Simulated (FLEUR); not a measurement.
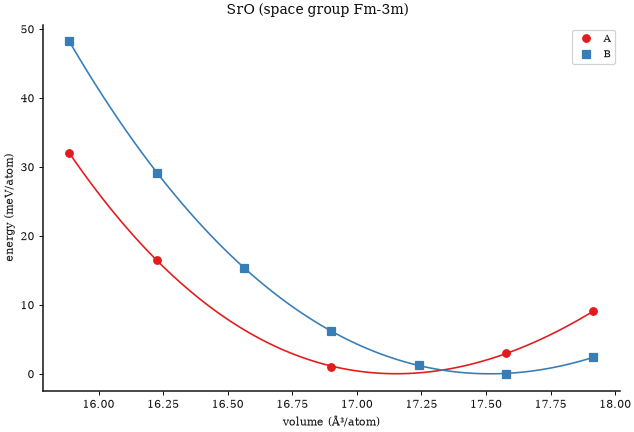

The picture above shows the energy against volume, with one curve for each functional, for SrO (space group Fm-3m). The labels are replaced by letters. In alphabetical order the cases are: PBE; r2SCAN.

Calculation (FLEUR MaX-R8.1 (later development tree)): all-electron LAPW DFT, no spin polarisation; energies at scaled volumes of the given cell, shape and fractions fixed, counted from the fit's minimum, third-order Birch-Murnaghan fit. All runs: no spin polarisation.

k mesh 9×9×9; occupations Fermi–Dirac; smearing width 0.05 eV; potentials all electron.

Question: Which letter stands for which functional?

Answer: A: r2SCAN; B: PBE.
